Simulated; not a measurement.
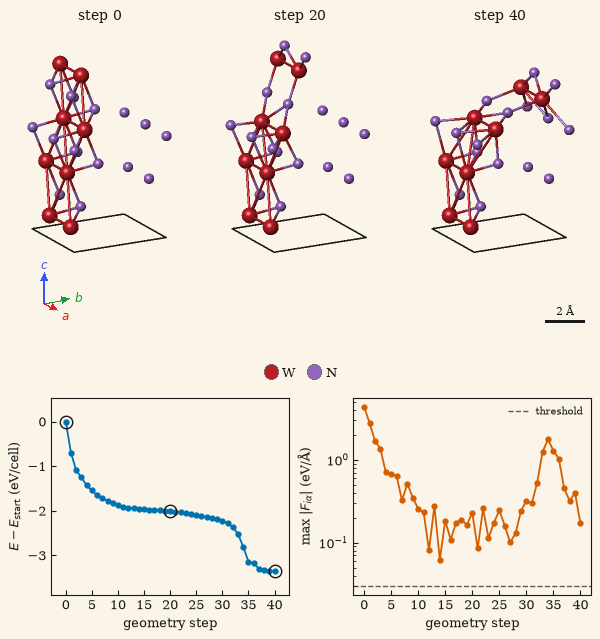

Frames of a constrained relaxation of a slab of composition W$_{2}$N$_{3}$ (cut from the R-3m phase), marked on the history of the run. A ball-and-stick model of the 2 × 1 repeat of the cell, outlined in the plane, without the vacuum, seen slightly off an axis.

Case: clean slab, lower half held. The slab is the (1 0 1) face of WN2. 5 atoms are held fixed.

Theory: DFT PBE, scalar-relativistic, plane waves, PAW.

Input
```yaml
crystal:
  lattice:
    - [3.0178077087, 0.0, 0.0]
    - [-1.5089038544, 5.771358768, 0.0]
    - [0.0, 0.0, 24.750657586]
  atoms:
    - { symbol: W, position: [0.5341772406, 0.0683544811, 0.3434252189] }
    - { symbol: "N", position: [0.1346120882, 0.2692241765, 0.3718787846] }
    - { symbol: "N", position: [0.4679196335, 0.9358392669, 0.4193548406] }
    - { symbol: W, position: [0.0683544811, 0.1367089623, 0.4478084063] }
    - { symbol: "N", position: [0.6687893288, 0.3375786576, 0.476261972] }
    - { symbol: "N", position: [0.002096874, 0.0041937481, 0.523738028] }
    - { symbol: W, position: [0.6025317217, 0.2050634434, 0.5521915937] }
    - { symbol: "N", position: [0.2029665694, 0.4059331387, 0.5806451594] }
    - { symbol: "N", position: [0.5362741146, 0.0725482292, 0.6281212154] }
    - { symbol: W, position: [0.1367089623, 0.2734179245, 0.6565747811] }
basis:
  ecutwfc: 420
kpoints:
  mp_grid: { grid: [10, 5, 1] }
hamiltonian:
  xc: pbe
scf:
  occupations: { method: gaussian, width: 0.05 }
output:
  forces: true
  eigenvalues: true
  write_density: true
  write_potential: true
  elf: true
  volumetric_format: npy
relax:
  adjacent_minimum: "off"
  f_tol: 0.03
  max_steps: 70
  constraints: [{ sites: [0, 1, 2, 3, 4] }]
efield:
  axis: 3
  dipole_correction: true
  ramp_width: 0.04
```

Command:
```bash
dft run input.yaml --threads 2 --pin off --max-ram 5120MiB --backend cpu --events-out ev --progress --plain --runs-dir out
```

### Describe the path.

The run was cut off at its time limit before it had confirmed the relaxation, so the last structure need not be the relaxed one. N9 moves most: 4.75 Å within the plane. Largest moves by element: N 4.75 Å, W 3.77 Å. The cell stays as it was. Near-neighbour distances that change, for instance: N6–W10 5.556 → 2.279 Å, W7–W10 5.965 → 2.771 Å, W7–N9 2.029 → 3.987 Å, W7–W10 (another image) 3.018 → 3.702 Å. New bonds form, among them: N6–W10 (5.56 → 2.28 Å). Bonds break, among them: W7–N9 (2.03 → 3.99 Å). Among the angles between lasting bonds that change: W7–N8–W10 96.1° → 132.0°, N8–W10–N9 83.9° → 104.0°, W7–N6–W7 96.1° → 84.3°. The energy falls by 3.347 eV per cell of the calculation in 40 geometry steps. Largest force component: 4.4 eV/Å at the start, 0.17 eV/Å at the end. From step 0 to 20: N9 moves most (2.74 Å), energy −2.006 eV per cell of the calculation. From step 20 to 40: N9 moves most (3.27 Å), energy −1.341 eV per cell of the calculation.
